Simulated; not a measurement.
**Geometry relaxation of Ti23BO16 (part 2 of 3)**

Ti23BO16 (defect cell, 40 atoms in the cell); DFT PBE, scalar-relativistic, plane waves, PAW, spin-polarised; cutoff 420 eV, 3×3×3 k-mesh, Gaussian smearing of 0.05 eV, collinear spins. The structure derives from a Materials Project entry.

**Log, continued**
```
relax step   8: F+E_penalty+E_count = -66766.81759298 eV  Δ(F+E_penalty+E_count) = -1.134e-1 eV  max|allowed force component| = 7.001e-1 eV/Å  Δτ_max = 0.1952 Å  (8 SCF iters, dr2 threshold 8.84e-5 eV, accepted)
SCF 9 converged in 9 iterations: F = -66767.006294 eV  dr2 = 1.84e-5
relax step   9: F+E_penalty+E_count = -66767.00629423 eV  Δ(F+E_penalty+E_count) = -1.887e-1 eV  max|allowed force component| = 8.797e-1 eV/Å  Δτ_max = 0.1989 Å  (9 SCF iters, dr2 threshold 1.00e-4 eV, accepted)
SCF 10 converged in 8 iterations: F = -66767.263857 eV  dr2 = 8.98e-5
relax step  10: F+E_penalty+E_count = -66767.26385697 eV  Δ(F+E_penalty+E_count) = -2.576e-1 eV  max|allowed force component| = 8.043e-1 eV/Å  Δτ_max = 0.1951 Å  (8 SCF iters, dr2 threshold 1.00e-4 eV, accepted)
SCF 11 converged in 9 iterations: F = -66767.507367 eV  dr2 = 3.67e-5
relax step  11: F+E_penalty+E_count = -66767.50736729 eV  Δ(F+E_penalty+E_count) = -2.435e-1 eV  max|allowed force component| = 5.614e-1 eV/Å  Δτ_max = 0.1952 Å  (9 SCF iters, dr2 threshold 1.00e-4 eV, accepted)
SCF 12 converged in 9 iterations: F = -66767.741912 eV  dr2 = 5.18e-5
relax step  12: F+E_penalty+E_count = -66767.74191247 eV  Δ(F+E_penalty+E_count) = -2.345e-1 eV  max|allowed force component| = 4.750e-1 eV/Å  Δτ_max = 0.1942 Å  (9 SCF iters, dr2 threshold 1.00e-4 eV, accepted)
SCF 13 converged in 8 iterations: F = -66767.941052 eV  dr2 = 4.37e-5
relax step  13: F+E_penalty+E_count = -66767.94105164 eV  Δ(F+E_penalty+E_count) = -1.991e-1 eV  max|allowed force component| = 1.149e0 eV/Å  Δτ_max = 0.2000 Å  (8 SCF iters, dr2 threshold 1.00e-4 eV, accepted)
SCF 14 converged in 9 iterations: F = -66768.181742 eV  dr2 = 4.18e-5
relax step  14: F+E_penalty+E_count = -66768.18174244 eV  Δ(F+E_penalty+E_count) = -2.407e-1 eV  max|allowed force component| = 1.170e0 eV/Å  Δτ_max = 0.1905 Å  (9 SCF iters, dr2 threshold 1.00e-4 eV, accepted)
SCF 15 converged in 11 iterations: F = -66768.425294 eV  dr2 = 5.90e-5
relax step  15: F+E_penalty+E_count = -66768.42529413 eV  Δ(F+E_penalty+E_count) = -2.436e-1 eV  max|allowed force component| = 4.111e-1 eV/Å  Δτ_max = 0.2000 Å  (11 SCF iters, dr2 threshold 1.00e-4 eV, accepted)
SCF 16 converged in 10 iterations: F = -66768.453635 eV  dr2 = 1.12e-5
relax step  16: F+E_penalty+E_count = -66768.45363487 eV  Δ(F+E_penalty+E_count) = -2.834e-2 eV  max|allowed force component| = 2.499e-1 eV/Å  Δτ_max = 0.0628 Å  (10 SCF iters, dr2 threshold 2.09e-5 eV, accepted)
SCF 17 converged in 10 iterations: F = -66768.469231 eV  dr2 = 6.16e-6
relax step  17: F+E_penalty+E_count = -66768.46923112 eV  Δ(F+E_penalty+E_count) = -1.560e-2 eV  max|allowed force component| = 3.630e-1 eV/Å  Δτ_max = 0.0348 Å  (10 SCF iters, dr2 threshold 7.70e-6 eV, accepted)
SCF 18 converged in 6 iterations: F = -66768.476437 eV  dr2 = 3.47e-5
relax step  18: F+E_penalty+E_count = -66768.47643749 eV  Δ(F+E_penalty+E_count) = -7.206e-3 eV  max|allowed force component| = 2.556e-2 eV/Å  Δτ_max = 0.0324 Å  (6 SCF iters, dr2 threshold 4.87e-5 eV, accepted)
iter 1 solved again at ethr=8.95e-9 eV; its pass at ethr=3.10e-3 eV (dr2=3.36e-5 eV) is discarded
SCF iter   1: F=—  HF=-66768.476463 eV  |F-HF|=—  |Δ(HF+E_count)|=         —  Δρ=3.15e-5 (↑3.15e-5 ↓3.03e-5)  dr2=3.36e-5  dr2_m=8.49e-8  M=-0.000 μB ∫|m|=0.001 μB  β_m=0.65  ethr=8.95e-9  ⟨swp⟩=1.0  Hψ=15008  notcnv=0  defer=910
preconditioner: auto → Kerker (q_TF=auto, 2.330 Å⁻¹)  [metal: Δε(μ)=0.021 eV  Ē_g=8.948 eV  σ=0.050 eV  W_gap=0.23  n_scr=92 (ndim 8)  ℏωp=24.3 eV  f_vac=0.005  D(μ)=12.89/eV (n_scr^D=92)]
spin=Collinear: Kerker preconditioning applied to the charge; magnetization (m = ρ↑ − ρ↓) channel mixes plain (no charge-response kernel on spin).
SCF iter   2: F=—  HF=-66768.476468 eV  |F-HF|=—  |Δ(HF+E_count)|=   4.38e-6  Δρ=4.14e-5 (↑4.14e-5 ↓4.10e-5)  dr2=6.44e-5  dr2_m=2.72e-8  M=-0.000 μB ∫|m|=0.001 μB  β_m=0.32  ethr=8.95e-9  ⟨swp⟩=2.1  Hψ=8588  notcnv=0  defer=910
SCF iter   3: F=—  HF=-66768.476463 eV  |F-HF|=—  |Δ(HF+E_count)|=   4.64e-6  Δρ=1.34e-5 (↑1.34e-5 ↓1.27e-5)  dr2=6.25e-6  dr2_m=3.34e-8  M=-0.000 μB ∫|m|=0.001 μB  β_m=0.50  ethr=8.95e-9  ⟨swp⟩=2.0  Hψ=7268  notcnv=0  defer=910
SCF iter   4: F=—  HF=-66768.476463 eV  |F-HF|=—  |Δ(HF+E_count)|=   3.30e-8  Δρ=9.20e-6 (↑9.20e-6 ↓8.76e-6)  dr2=3.78e-6  dr2_m=2.62e-9  M=-0.000 μB ∫|m|=0.000 μB  β_m=0.40  ethr=1.67e-9  ⟨swp⟩=2.0  Hψ=8356  notcnv=0  defer=910
SCF iter   5: F=—  HF=-66768.476463 eV  |F-HF|=—  |Δ(HF+E_count)|=   3.36e-7  Δρ=2.72e-6 (↑2.72e-6 ↓2.64e-6)  dr2=2.19e-7  dr2_m=9.73e-10  M=-0.000 μB ∫|m|=0.000 μB  β_m=0.51  ethr=1.01e-9  ⟨swp⟩=2.0  Hψ=7219  notcnv=0  defer=910
SCF iter   6: F=—  HF=-66768.476463 eV  |F-HF|=—  |Δ(HF+E_count)|=   7.38e-8  Δρ=1.99e-6 (↑1.99e-6 ↓1.95e-6)  dr2=1.72e-7  dr2_m=2.95e-10  M=-0.000 μB ∫|m|=0.000 μB  β_m=0.51  ethr=5.85e-11  ⟨swp⟩=2.0  Hψ=8368  notcnv=0  defer=910
SCF iter   7: F=-66768.476463 eV  HF=-66768.476463 eV  |F-HF|=2.31e-8  |Δ(HF+E_count)|=   7.42e-9  Δρ=1.15e-6 (↑1.15e-6 ↓1.09e-6)  dr2=4.24e-8  dr2_m=8.53e-11  M=-0.000 μB ∫|m|=0.000 μB  ethr=2.67e-11  ⟨swp⟩=2.0  Hψ=15130  notcnv=0
the starting moments were not kept: the SCF closed with an absolute magnetisation of 6.0e-5 μB, where they sum to 2.5 μB in size (5 sites). That is at most 0.1 of that sum. Measured as dr2_m measures the in/out step, that magnetisation stands 9.8e-11 eV from none, at or under the dr2_threshold of 1.0e-7 eV: it is no larger than a step whose dr2_m would equal this threshold.
SCF 19 converged in 7 iterations: F = -66768.476463 eV  dr2 = 4.24e-8
relax step  19: F+E_penalty+E_count = -66768.47646272 eV  Δ(F+E_penalty+E_count) = -2.523e-5 eV  max|allowed force component| = 2.443e-2 eV/Å  Δτ_max = 0.0000 Å  (7 SCF iters, accepted)
```

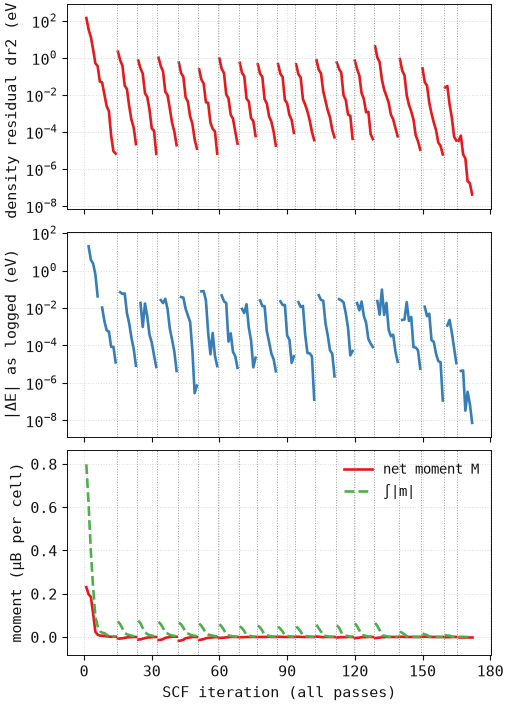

Fig. 1: Convergence of the self-consistent field: density residual dr2, size of the energy change and magnetic moment against the SCF iteration. The dotted lines part the SCF passes of the relaxation: geometry steps, rejected trials and re-solves on a re-selected basis. The 19 passes take 6 to 14 iterations each, 172 in all. The net moment goes from 0.2 to 0.0 μB per cell, and ∫|m| falls to zero.

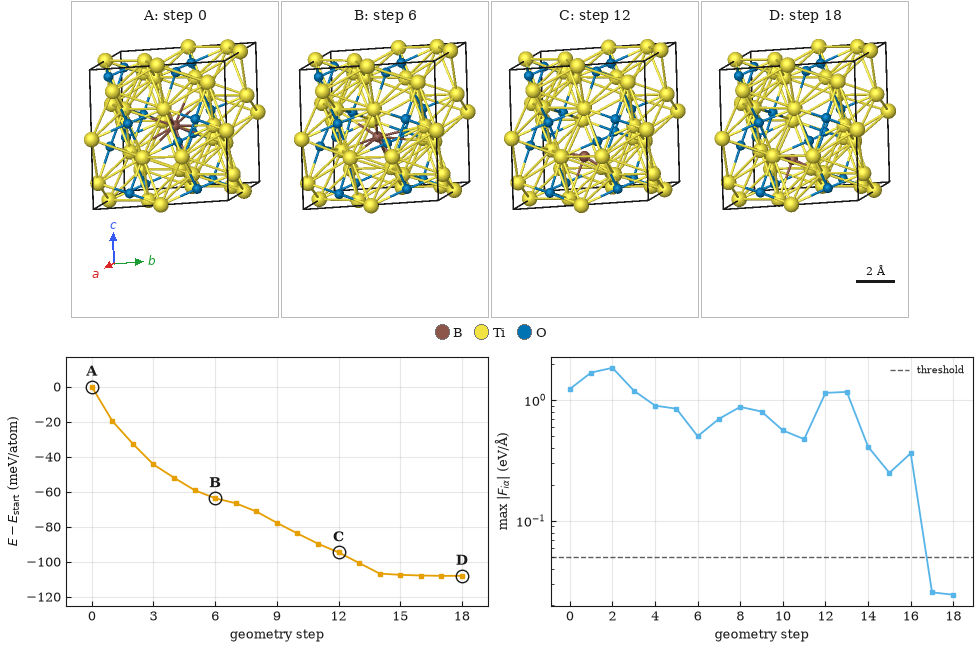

Fig. 2: Frames of the relaxation (ball-and-stick view of the cell of the calculation (origin shifted), seen slightly off an axis) above the curves, on which the letters mark them (the first geometry is step 0 here and step 1 in the log).

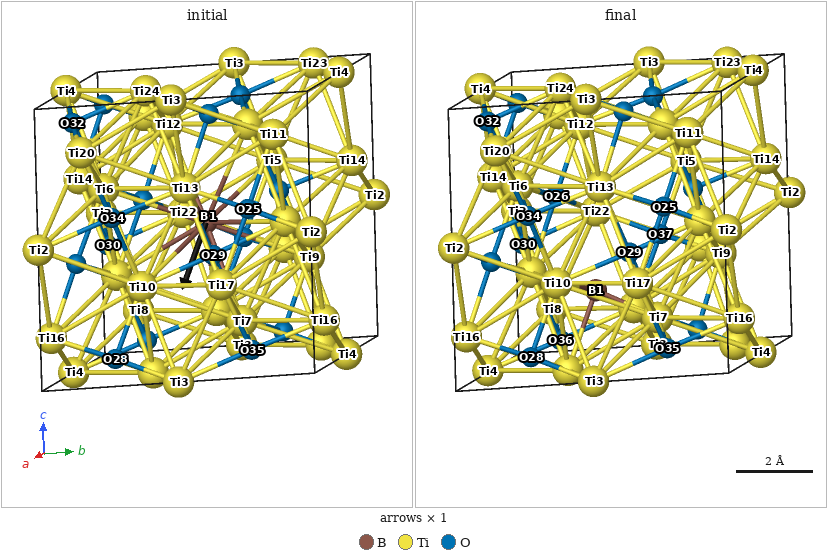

Fig. 3: Before (left) and after (right) the relaxation, at one scale (ball-and-stick view of the cell of the calculation (origin shifted), seen slightly off an axis). The black arrows give the displacements, at true length. The atom that moves furthest is B1 (1.90 Å). Largest moves by element: B 1.90 Å, O 0.16 Å, Ti 0.12 Å. The cell doesn't change. Among the contacts that change: B1–Ti24 4.208 → 2.244 Å, B1–Ti19 3.006 → 4.878 Å, B1–Ti5 2.931 → 4.475 Å, B1–Ti12 2.985 → 4.520 Å. New near contacts form: B1–Ti24 (4.21 → 2.24 Å). Among the angles that change: Ti10–B1–Ti15 88.5° → 172.5°, Ti7–B1–Ti18 90.2° → 173.1°, Ti10–B1–Ti18 61.7° → 92.8°. Over 18 geometry steps the energy falls by 108 meV per atom. Largest force component: 1.2 eV/Å at the start, 0.024 eV/Å at the end. (Atoms are counted from 1 in the order of the input.)

```
SCF converged after 7 iterations
Magnetization: -0.0000 μB (187.5000 up, 187.5000 down)
Absolute magnetization: 0.0001 μB (∫|ρ↑−ρ↓|, with the PAW one-centre terms)
Spin contamination: 0.0000 ħ² per cell (⟨S²⟩ above its minimum at these occupations)
Per-site moments (μB) at R_I (Å): [(-4.52058350100649e-7, 0.8704283300834426), (-4.4584800667746834e-7, 0.8465685216640534), (3.565226134631094e-7, 0.8561473273708908), (-1.4270458540440795e-6, 0.8499892728524177), (-2.778796638351565e-6, 0.850779217783169), (4.451015661677495e-6, 0.8483911883219919), (-1.231074769132412e-6, 0.8621120220362976), (4.643110501060105e-8, 0.8505641751567321), (1.537701282587688e-6, 0.8599958800844864), (1.1147498177733877e-6, 0.8548038399750434), (6.034004533317609e-7, 0.8478858472945909), (-2.772618219212532e-6, 0.8238254800134984), (-1.4074456862202023e-7, 0.8541646734852248), (3.185166775416972e-8, 0.8492541336677549), (3.03132654761955e-6, 0.852352972452679), (-3.1297393380354962e-6, 0.8514057978133638), (-1.0988332444827165e-7, 0.8326384867237109), (2.0726002103326023e-6, 0.8586282563184319), (-2.1880031139282145e-6, 0.8393391201802233), (-2.6882145288444345e-7, 0.8544040871831556), (-5.508594707200246e-7, 0.8449874699276618), (-1.5808134328532607e-6, 0.8453764722957728), (1.241448439380331e-8, 0.8451208546766213), (7.791692572334815e-7, 0.8633697299765074), (-2.493259888376961e-8, 0.8465685216640534), (-1.5347726812308957e-7, 0.8238254800134984), (-1.6585819821472824e-8, 0.8499892728524177), (-1.0784120650482017e-8, 0.8548038399750434), (-9.815095061217792e-8, 0.8400294101367597), (-7.077837926515638e-8, 0.8505641751567321), (7.536605348941023e-8, 0.8561473273708908), (-4.201488080281295e-8, 0.8506281600219392), (9.293340508820285e-8, 0.8393391201802233), (4.611450276099262e-8, 0.8541646734852248), (6.526014987179192e-8, 0.8471931093739404), (-2.0449013800190148e-7, 0.8609991259051457), (-1.0440925545072066e-7, 0.8326384867237109), (-7.0117609619087e-8, 0.8577711904375684), (3.939226398259008e-8, 0.8581157793947879), (9.558485604025007e-8, 0.8451208546766213)]
Free energy (F): -66768.476463 eV
Harris-Foulkes:  -66768.476463 eV  (|F-HF|=2.31e-8)
Internal energy: -66768.460353 eV  (E = F + TS)
E sigma→0 (E₀):  -66768.468408 eV
Entropy (-TS):   -0.016110 eV (-0.403 meV/atom)
Fermi energy:    15.441629 eV
--- Per-component energies (eV) ---
  E_band       = -2924.708994
  E_kinetic    = 9193.804777
  E_local      = -22420.755751  (includes V_loc(G=0)·N_el)
  E_nonlocal   = 962.634253
  E_hartree    = 9120.192024
  E_xc         = -3482.983756
  E_vxc        = -4390.392987  (∫ρ·V_xc dr)
  E_paw        = -26708.804233  (= ΣΔE_a)
  E_vpaw       = -4510.421276  (= ΣTr[D̂ρ^β])
  E_aug_tail   = 0.041479  (compensation charges beyond the density's cutoff)
  E_ewald      = -33432.589146
  E_smearing   = -0.016110  (= −TS)
  E_closure    = -0.000000  (closes the sum)
  Σ components = -66768.476463   (vs F -66768.476463, Δ=0.00e0)
--- Forces (eV/Å), atoms counted from 1 ---
  atom   1  B     -0.00537066     0.01772220     0.02443146
  atom   2  Ti     0.00068527    -0.00146756     0.00244712
  atom   3  Ti     0.00547161     0.00654625     0.00029508
  atom   4  Ti    -0.01417735    -0.00354564     0.00738097
  atom   5  Ti     0.00731348     0.00011252    -0.00137377
  atom   6  Ti    -0.00416531     0.01016226    -0.00117220
  atom   7  Ti    -0.01074956    -0.01095639     0.00406136
  atom   8  Ti     0.00303488     0.00161746     0.01227413
  atom   9  Ti     0.01215448    -0.00948738     0.00657198
  atom  10  Ti    -0.00260406    -0.00940503    -0.01010252
  atom  11  Ti     0.00358409    -0.00073632     0.00416423
  atom  12  Ti    -0.00545465     0.00373853     0.00587362
  atom  13  Ti    -0.00689213     0.01042912     0.00645809
  atom  14  Ti     0.00399237    -0.00137942    -0.00293401
  atom  15  Ti     0.01593104    -0.00024167    -0.01199341
  atom  16  Ti     0.00126021     0.00214302    -0.00622206
  atom  17  Ti    -0.00011669     0.00753872     0.00312542
  atom  18  Ti    -0.00391415     0.00554439     0.00494694
  atom  19  Ti    -0.00161400    -0.00699735    -0.00251435
  atom  20  Ti    -0.00049400     0.00138663    -0.00278893
  atom  21  Ti     0.02363859    -0.00997465     0.02337517
  atom  22  Ti     0.00467120    -0.00192367    -0.00343511
  atom  23  Ti    -0.00606611     0.00219491    -0.00304559
  atom  24  Ti    -0.01090709    -0.01670384    -0.01954831
  atom  25  O      0.00127064    -0.00321328     0.00375447
  atom  26  O      0.00197767    -0.00208197    -0.00015772
  atom  27  O      0.00205853     0.00337258    -0.01087632
  atom  28  O      0.00440918    -0.00161800    -0.00158818
  atom  29  O     -0.00988136    -0.00646414    -0.00008874
  atom  30  O     -0.00212444    -0.00066930    -0.00019361
  atom  31  O     -0.00298734    -0.00145308    -0.00273116
  atom  32  O     -0.00432263     0.00302795     0.00135735
  atom  33  O      0.00165594     0.00186766    -0.00629130
  atom  34  O     -0.00295376     0.00111965     0.00073159
  atom  35  O      0.00307198     0.00266399     0.00141513
  atom  36  O      0.00148357     0.00071918    -0.01216765
  atom  37  O      0.00254510     0.00246057    -0.00726186
  atom  38  O     -0.00659250     0.00725190    -0.01262459
  atom  39  O      0.00490257    -0.00202560     0.00600675
  atom  40  O     -0.00376559    -0.00123996     0.00045541
  max |Σ_I F_I| component: 4.10e-5 eV/Å
```

The run behind this (40 atoms in its input) took 40 min of wall time on 4 threads of Arm Neoverse V2, with a peak memory of 3.6 GiB. Launch command: `dft run input.yaml --threads 4 --pin off --max-ram 10240MiB --backend cpu --events-out ev --progress --plain --runs-dir out`. The host was shared with other jobs. The program was a development build.
